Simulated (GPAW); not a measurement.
# HoN (Fm-3m) in GPAW: convergence with convergence criteria

Aim: find how far convergence criteria must go before the results for HoN settle, at LDA. This setting moves, with any that are tied to it; all else stays.

Everything below comes from runs of GPAW 26.7.0. Logs are shortened: lines on timing, memory, paths and dates and some standing lists are left out, and cuts for length are marked. The log counts tension as positive stress, the text compression.

## 1. The structure

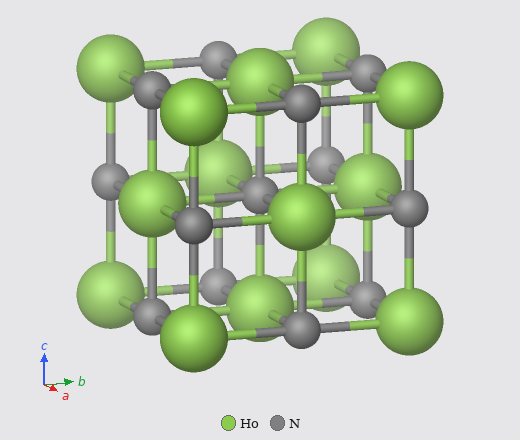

The structure, seen slightly off an axis (holmium green, nitrogen grey).

## 2. With convergence criteria density=0.001 energy=0.01 eigenstates=0.0001

Contents of run.py:

```python
from ase.dft.bandgap import bandgap
from ase.io import read, write
from ase.units import GPa
from gpaw import GPAW, PW

atoms = read('POSCAR')
atoms.set_initial_magnetic_moments([4.0, 0.0])

calc = GPAW(mode=PW(800),
            xc='LDA',
            kpts={'size': (7, 7, 7), 'gamma': True},
            occupations={'name': 'fermi-dirac', 'width': 0.05},
            nbands=27,
            convergence={'density': 0.001, 'energy': 0.01, 'eigenstates': 0.0001},
            maxiter=100,
            txt='gpaw.txt')
atoms.calc = calc
energy = atoms.get_potential_energy()
forces = atoms.get_forces()
stress = atoms.get_stress()
calc.write('gs.gpw')
write('result.traj', atoms)
print(f'Energy: {energy:.6f} eV')
print('Forces (eV/A):')
print(forces.round(4))
print('Stress (GPa):', (stress / GPa).round(3))
print('Moments:', calc.get_magnetic_moments().round(3))
print('Fermi level:', round(calc.get_fermi_level(), 4), 'eV')
print(f'Gap: {bandgap(calc)[0]:.4f} eV, direct: {bandgap(calc, direct=True)[0]:.4f} eV')
```

Contents of POSCAR:

```
HoN
1.0
    0.0000000000      2.4350000000      2.4350000000
    2.4350000000      0.0000000000      2.4350000000
    2.4350000000      2.4350000000      0.0000000000
Ho N
1 1
Direct
    0.0000000000      0.0000000000      0.0000000000
    0.5000000000      0.5000000000      0.5000000000
```

Potentials or basis: the program's PAW data sets (release 1.2.1) made for this functional, pw.

Command:

```sh
> OMP_NUM_THREADS=1 python run.py
```

Wall time 66 s (1 thread of Arm Neoverse N1, shared host); peak memory 0.21 GiB.

What came out:

```
Free energy            : -16.7058 eV
Pressure               : -11.0 GPa
Band gap on the k mesh : none (metal or under the smearing width)
Net moment             : 3.99 μB per cell
Site moments           : Ho +3.80; N +0.06 μB
```

## 3. With convergence criteria default

Edit run.py of step 2 so:

```diff
@@ -13,3 +13,2 @@
             nbands=27,
-            convergence={'density': 0.001, 'energy': 0.01, 'eigenstates': 0.0001},
             maxiter=100,
```

POSCAR is that of step 2.

Potentials or basis: the program's PAW data sets (release 1.2.1) made for this functional, pw.

Command:

```sh
> OMP_NUM_THREADS=1 python run.py
```

It took 86 s on 1 thread of Arm Neoverse N1, shared host; peak memory 0.21 GiB.

It converged, with:

```
Free energy            : -16.7058 eV
Pressure               : -10.9 GPa
Band gap on the k mesh : none (metal or under the smearing width)
Net moment             : 3.98 μB per cell
Site moments           : Ho +3.80; N +0.06 μB
```

## 4. With convergence criteria density=1e-05 energy=1e-05

Edit run.py of step 3 so:

```diff
@@ -13,2 +13,3 @@
             nbands=27,
+            convergence={'density': 1e-05, 'energy': 1e-05},
             maxiter=100,
```

POSCAR is that of step 3.

Command:

```sh
> OMP_NUM_THREADS=1 python run.py
```

Run time: 91 s. Hardware: 1 thread of Arm Neoverse N1, shared host; peak memory 0.21 GiB.

It converged, with:

```
Free energy            : -16.7058 eV
Pressure               : -10.9 GPa
Band gap on the k mesh : none (metal or under the smearing width)
Net moment             : 3.98 μB per cell
Site moments           : Ho +3.80; N +0.06 μB
```

## 5. With convergence criteria density=1e-05 forces=0.0001

Edit run.py of step 4 so:

```diff
@@ -13,3 +13,3 @@
             nbands=27,
-            convergence={'density': 1e-05, 'energy': 1e-05},
+            convergence={'density': 1e-05, 'forces': 0.0001},
             maxiter=100,
```

POSCAR is that of step 4.

Command:

```sh
> OMP_NUM_THREADS=1 python run.py
```

It took 94 s on 1 thread of Arm Neoverse N1, shared host; peak memory 0.21 GiB.

The run converged. Its results:

```yaml
Free_energy: -16.7058 eV
Pressure: -10.9 GPa
Band_gap_on_the_k_mesh: none (metal or under the smearing width)
Net_moment: 3.98 μB per cell
Site_moments: Ho +3.80; N +0.06 μB
```

## 6. With convergence criteria density=1e-06 energy=1e-06 eigenstates=1e-10

Edit run.py of step 5 so:

```diff
@@ -13,3 +13,3 @@
             nbands=27,
-            convergence={'density': 1e-05, 'forces': 0.0001},
+            convergence={'density': 1e-06, 'energy': 1e-06, 'eigenstates': 1e-10},
             maxiter=100,
```

POSCAR is that of step 5.

Potentials or basis: the program's PAW data sets (release 1.2.1) made for this functional, pw.

Command:

```sh
> OMP_NUM_THREADS=1 python run.py
```

gpaw.txt:

```text
__  _  _
 | _ |_)|_||  |
 |__||  | ||/\| - 26.7.0

Input parameters:
  mode=PW(ecut=800.0),
  convergence={'density': 1e-06, 'energy': 1e-06, 'eigenstates': 1e-10},
  kpts=MonkhorstPack(size=(7, 7, 7), gamma=True),
  maxiter=100,
  nbands=27,
  occupations=Occupations(name='fermi-dirac', width=0.05),
  xc=XC(name='LDA')

Diagonalizing LCAO Hamiltonian
Converting LCAO to pw mode

               N

       Ho

Atoms  # Å, Bohr magnetons
|   | symbol |        x |        y |        z |    initial magnetic moments |
|---|--------|----------|----------|----------|-----------------------------|
| 0 |     Ho | 0.000000 | 0.000000 | 0.000000 | ( 0.0000,  0.0000,  4.0000) |
| 1 |      N | 2.435000 | 2.435000 | 2.435000 | ( 0.0000,  0.0000,  0.0000) |

Unit cell  # Å
| periodic |        x |        y |        z |  lengths |    angles |
|----------|----------|----------|----------|----------|-----------|
|      yes | 0.000000 | 2.435000 | 2.435000 | 3.443610 | 60.000000 |
|      yes | 2.435000 | 0.000000 | 2.435000 | 3.443610 | 60.000000 |
|      yes | 2.435000 | 2.435000 | 0.000000 | 3.443610 | 60.000000 |

Number of symmetries: 48
Symmetry operations  # r_c * U_cc + t_c -> r_c
|    | kind |            matrix            |
|----|------|------------------------------|
|  0 |  σ   |  1, 0, 0,  1, 0,-1,  1,-1, 0 |
|  1 |  C2  |  1, 0, 0,  1,-1, 0,  1, 0,-1 |
|  2 |  E   |  1, 0, 0,  0, 1, 0,  0, 0, 1 |
|  3 |  σ   |  1, 0, 0,  0, 0, 1,  0, 1, 0 |
|  4 |  C4  |  1, 0,-1,  1, 0, 0,  1,-1, 0 |
|  5 |  S6  |  1, 0,-1,  1,-1, 0,  1, 0, 0 |
|  6 |  σ   |  1, 0,-1,  0, 1,-1,  0, 0,-1 |
|  7 |  C3  |  1, 0,-1,  0, 0,-1,  0, 1,-1 |
|  8 |  S6  |  1,-1, 0,  1, 0, 0,  1, 0,-1 |
|  9 |  C4  |  1,-1, 0,  1, 0,-1,  1, 0, 0 |
| 10 |  C3  |  1,-1, 0,  0,-1, 1,  0,-1, 0 |
| 11 |  σ   |  1,-1, 0,  0,-1, 0,  0,-1, 1 |
| 12 |  σ   |  0, 1, 0,  1, 0, 0,  0, 0, 1 |
| 13 |  C4  |  0, 1, 0,  0, 1,-1, -1, 1, 0 |
| 14 |  C3  |  0, 1, 0,  0, 0, 1,  1, 0, 0 |
| 15 |  S6  |  0, 1, 0, -1, 1, 0,  0, 1,-1 |
| 16 |  C2  |  0, 1,-1,  1, 0,-1,  0, 0,-1 |
| 17 |  σ   |  0, 1,-1,  0, 1, 0, -1, 1, 0 |
| 18 |  S4  |  0, 1,-1,  0, 0,-1,  1, 0,-1 |
| 19 |  C4  |  0, 1,-1, -1, 1, 0,  0, 1, 0 |
| 20 |  C3  |  0, 0, 1,  1, 0, 0,  0, 1, 0 |
| 21 |  σ   |  0, 0, 1,  0, 1, 0,  1, 0, 0 |
| 22 |  S6  |  0, 0, 1,  0,-1, 1, -1, 0, 1 |
| 23 |  C4  |  0, 0, 1, -1, 0, 1,  0,-1, 1 |
| 24 |  S4  |  0, 0,-1,  1, 0,-1,  0, 1,-1 |
| 25 |  C3  |  0, 0,-1,  0, 1,-1,  1, 0,-1 |
| 26 |  C2  |  0, 0,-1,  0,-1, 0, -1, 0, 0 |
| 27 |  S6  |  0, 0,-1, -1, 0, 0,  0,-1, 0 |
| 28 |  S4  |  0,-1, 1,  1,-1, 0,  0,-1, 0 |
| 29 |  C4  |  0,-1, 1,  0, 0, 1, -1, 0, 1 |
| 30 |  C2  |  0,-1, 1,  0,-1, 0,  1,-1, 0 |
| 31 |  σ   |  0,-1, 1, -1, 0, 1,  0, 0, 1 |
| 32 |  C3  |  0,-1, 0,  1,-1, 0,  0,-1, 1 |
| 33 |  S6  |  0,-1, 0,  0, 0,-1, -1, 0, 0 |
| 34 |  S4  |  0,-1, 0,  0,-1, 1,  1,-1, 0 |
| 35 |  C2  |  0,-1, 0, -1, 0, 0,  0, 0,-1 |
| 36 |  C2  | -1, 1, 0,  0, 1, 0,  0, 1,-1 |
| 37 |  S6  | -1, 1, 0,  0, 1,-1,  0, 1, 0 |
| 38 |  S4  | -1, 1, 0, -1, 0, 1, -1, 0, 0 |
| 39 |  C3  | -1, 1, 0, -1, 0, 0, -1, 0, 1 |
| 40 |  S6  | -1, 0, 1,  0, 0, 1,  0,-1, 1 |
| 41 |  C2  | -1, 0, 1,  0,-1, 1,  0, 0, 1 |
| 42 |  C3  | -1, 0, 1, -1, 1, 0, -1, 0, 0 |
| 43 |  S4  | -1, 0, 1, -1, 0, 0, -1, 1, 0 |
| 44 |  C2  | -1, 0, 0,  0, 0,-1,  0,-1, 0 |
| 45 |  i   | -1, 0, 0,  0,-1, 0,  0, 0,-1 |
| 46 |  σ   | -1, 0, 0, -1, 1, 0, -1, 0, 1 |
| 47 |  C2  | -1, 0, 0, -1, 0, 1, -1, 1, 0 |

BZ-sampling:
  Number of BZ points: 343
  Number of IBZ points: 20

  Monkhorst-Pack size: [7, 7, 7]
  Monkhorst-Pack shift: [0, 0, 0]

K-points  # in reciprocal-cell coordinates
|     |                                coordinates |     weight |
|-----|--------------------------------------------|------------|
|   0 | (  0.00000000,   0.00000000,   0.00000000) | 0.00291545 |
|   1 | (  0.14285714,   0.14285714,   0.00000000) | 0.01749271 |
|   2 | (  0.14285714,   0.14285714,   0.14285714) | 0.02332362 |
|   3 | (  0.28571429,   0.14285714,   0.14285714) | 0.03498542 |
|   4 | (  0.28571429,   0.28571429,   0.00000000) | 0.01749271 |
|   5 | (  0.28571429,   0.28571429,   0.14285714) | 0.06997085 |
|   6 | (  0.28571429,   0.28571429,   0.28571429) | 0.02332362 |
|   7 | (  0.42857143,  -0.28571429,  -0.28571429) | 0.03498542 |
|   8 | (  0.42857143,   0.28571429,  -0.42857143) | 0.13994169 |
|   9 | (  0.42857143,   0.28571429,  -0.28571429) | 0.06997085 |
| ... |                                            |            |
|  19 | (  0.42857143,   0.42857143,   0.42857143) | 0.02332362 |

Plane wave coefficients: 1498
Cutoff: 800.0 eV

Spin-components: 2 (collinear spins)
Bands:           27
Projectors:      13
Spin-degeneracy: 1
Datatype:        complex128

Parallelization:
  kpt:    1
  domain: 1
  band:   1

Density:
  Valence electrons: 26.0
  Components: 2
  Grid points: [24 24 24]
  Charge: 0.0  # |e|

Potential:
  Grid points: [24 24 24]

species:
  Ho:
    name:    Holmium
    Z:       67.0
    valence: 21
    core:    46
    charge:  0.0  # [|e|]
    compensation charges:
      type: gauss
      rc: 0.35  # [Å]
      lmax: 2
    cutoffs:
      filter: 1.17  # [Å]
      core: 1.75  # [Å]
    projectors
    | kind |    occ | energy [eV] | rcut [Å] |
    |------|--------|-------------|----------|
    |   5s |  2.000 |     -50.534 |    1.164 |
    |   6s |  2.000 |      -3.941 |    1.164 |
    |   5p |  6.000 |     -26.005 |    1.164 |
    |   6p |  0.000 |      -1.196 |    1.164 |
    |   5d |  0.000 |      -1.207 |    1.164 |
    |   4f | 11.000 |      -3.355 |    1.164 |
    |    d |        |      26.005 |    1.164 |
    |    f |        |      23.857 |    1.164 |

    Using partial waves for Ho as LCAO basis

  N:
    name:    Nitrogen
    Z:       7.0
    valence: 5
    core:    2
    charge:  0.0  # [|e|]
    compensation charges:
      type: gauss
      rc: 0.18  # [Å]
      lmax: 2
    cutoffs:
      filter: 1.11  # [Å]
      core: 0.96  # [Å]
    projectors
    | kind |    occ | energy [eV] | rcut [Å] |
    |------|--------|-------------|----------|
    |   2s |  2.000 |     -18.420 |    0.603 |
    |   2p |  3.000 |      -7.237 |    0.529 |
    |    s |        |       8.791 |    0.603 |
    |    p |        |      19.974 |    0.529 |
    |    d |        |       0.000 |    0.577 |

    Using partial waves for N as LCAO basis

Reference energy: -344558.010117  # eV

eigensolver:
  PPCG
  Converge bands: occupied
  niter=2

density mixing:
  MSR1-Mixer
  Pratt-step length: 0.05
  Maximum mixing coefficient: 0.75
  Old densities: 10
  SVD Regularization: 0.005
  Good broyden scale: 1.0
  Trust region scale: 1.0
  Backstep threshold: 4.0
  History deletion threshold: 6.0
  Fourier metric: weight=20.0, sigma=0.015

occupation numbers:
  Fermi-Dirac:
    width: 0.0500  # eV

poisson solver:
  ecut: 6400.0  # eV

xc functional:
  name: None

convergence criteria:
- Maximum integral of absolute [dens]ity change: 1e-06 electrons / valence electron
- Maximum [total energy] change in last 3 cyles: 1e-06 eV / valence electron
- Maximum integral of absolute [eigenst]ate change: 1e-10 eV^2 / valence electron
maximum number of iterations: 100

SCF iterations
|iter     | |      energy | eigst |  dens |  magmom |
|---------|-|-------------|-------|-------|---------|
|iter:   1| |  -17.988542 | -0.32 |       |  +3.8411|
|iter:   2| |  -17.508426 | -2.38 | -0.98 |  +3.8300|
|iter:   3| |  -16.978090 | -2.62 | -0.99 |  +3.8605|
|iter:   4| |  -16.631177 | -2.14 | -1.14 |  +3.8908|
|iter:   5| |  -16.622096 | -3.12 | -1.35 |  +3.9176|
|iter:   6| |  -16.626224 | -3.05 | -1.50 |  +3.9515|
|iter:   7| |  -16.631289 | -3.86 | -1.78 |  +3.9740|
|iter:   8| |  -16.631105 | -4.97 | -2.39 |  +3.9758|
|iter:   9| |  -16.631415 | -5.15 | -2.69 |  +3.9840|
|iter:  10| |  -16.631386 | -6.41 | -3.02 |  +3.9853|
|iter:  11| |  -16.631429 | -6.95 | -3.45 |  +3.9847|
|iter:  12| |  -16.631395 | -7.62 | -3.86 |  +3.9844|
|iter:  13| |  -16.631434 | -8.61 | -4.28 |  +3.9844|
|iter:  14| |  -16.631421 | -9.38 | -4.64 |  +3.9844|
|iter:  15| |  -16.631423c| -9.92 | -5.04 |  +3.9844|
|iter:  16| |  -16.631423c|-10.95c| -5.62 |  +3.9844|
|iter:  17| |  -16.631423c|-10.97c| -6.13c|  +3.9844|

Converged in 17 steps
Energy contributions relative to reference atoms: (reference = -344558.010117)

Energy contributions:
  Kinetic:         -80.342296
  Coulomb:          70.708263
  Zero:              1.632313
  External:          0.000000
  Xc:               -8.555365
  Entropy:          -0.148679
  Spinorbit:         0.000000
  ----------------------------
  Free energy:     -16.705762
  Extrapolated:    -16.631423

dipole moment: (-25.010702, -25.010702, -25.010702)  # |e|*Ang

Total magnetic moment: (0.000000, 0.000000, 3.984363)

Local magnetic moments
|        x |        y |        z |
|----------|----------|----------|
| 0.000000 | 0.000000 | 3.796593 |  # Ho   0
| 0.000000 | 0.000000 | 0.060050 |  # N    1

Fermi level: 9.889
Eigenvalues  # (at kpt = [0.000, 0.000, 0.000])
| band index |      eig [eV] | occ [0-1] |      eig [eV] | occ [0-1] |
|------------|---------------|-----------|---------------|-----------|
|          0 |       -37.437 |     1.000 |       -35.872 |     1.000 |
|        ... |               |           |               |           |
|          3 |       -11.827 |     1.000 |       -10.673 |     1.000 |
|          4 |        -3.394 |     1.000 |        -3.157 |     1.000 |
|          5 |         6.603 |     1.000 |         8.664 |     1.000 |
|          6 |         6.603 |     1.000 |         8.664 |     1.000 |
|          7 |         6.603 |     1.000 |         8.664 |     1.000 |
|          8 |         7.027 |     1.000 |         9.690 |     0.982 |
|          9 |         7.122 |     1.000 |         9.991 |     0.114 |
|         10 |         7.122 |     1.000 |         9.991 |     0.114 |
|         11 |         7.122 |     1.000 |         9.991 |     0.114 |
|         12 |        10.017 |     0.071 |        11.145 |     0.000 |
|         13 |        10.017 |     0.071 |        11.145 |     0.000 |
|         14 |        10.017 |     0.071 |        11.145 |     0.000 |
|         15 |        13.100 |     0.000 |        13.422 |     0.000 |
|         16 |        13.100 |     0.000 |        13.422 |     0.000 |
|         17 |        13.100 |     0.000 |        13.422 |     0.000 |
|        ... |               |           |               |           |
|         26 |        35.136 |     0.000 |        35.532 |     0.000 |

No gap
No difference between direct/indirect transitions

Forces  # eV/Ang
|       x |        y |        z |
|---------|----------|----------|
| 0.00000 | -0.00000 | -0.00000 |  # Ho   0
| 0.00000 | -0.00000 |  0.00000 |  # N    1

Stress tensor  # eV/Ang^3
|        x |        y |        z |
|----------|----------|----------|
| 0.067954 | 0.000000 | 0.000000 |
| 0.000000 | 0.067954 | 0.000000 |
| 0.000000 | 0.000000 | 0.067954 |

# Writing to gs.gpw (mode='')
```

Wall time 1.8 min (1 thread of Arm Neoverse N1, shared host); peak memory 0.21 GiB.

What came out:

| Quantity | Value |
| --- | --- |
| Free energy | -16.7058 eV |
| Pressure | -10.9 GPa |
| Band gap on the k mesh | none (metal or under the smearing width) |
| Net moment | 3.98 μB per cell |
| Site moments | Ho +3.80; N +0.06 μB |

## 7. Result

```
                        convergence criteria  energy less the tightest run, at zero smearing (meV/atom)  pressure (GPa)  SCF cycles  CPU time (s)  peak memory (GiB)
density=0.001 energy=0.01 eigenstates=0.0001                                                       0.02          -11.02          10            66               0.21
                                     default                                                      -0.01          -10.90          13            86               0.21
                  density=1e-05 energy=1e-05                                                       0.00          -10.89          15            91               0.21
                 density=1e-05 forces=0.0001                                                       0.00          -10.89          16            94               0.21
density=1e-06 energy=1e-06 eigenstates=1e-10                                                       0.00          -10.89          17           110               0.21
```

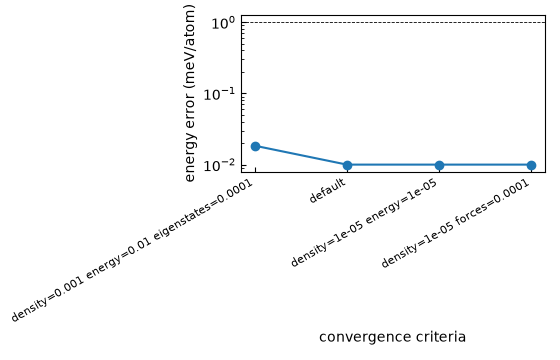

Size of the energy error against the tightest run, which is left out; errors under 0.01 meV/atom are drawn at 0.01, and the dashed line marks 1 meV/atom.

Against the tightest run, the energy stays within 1 meV/atom from density=0.001 energy=0.01 eigenstates=0.0001 on; the pressure stays within 0.1 GPa from default on. The tightest run that finished is the yardstick and may itself not be fully converged.

Caveats: one-centre terms of the f shell are cut off; the magnetic or orbital state may not be the lowest; spin-orbit coupling is left out, which moves the levels of the heavy elements; without U or exact exchange the open f shell lies at the Fermi level, which spoils levels, moments and volumes.
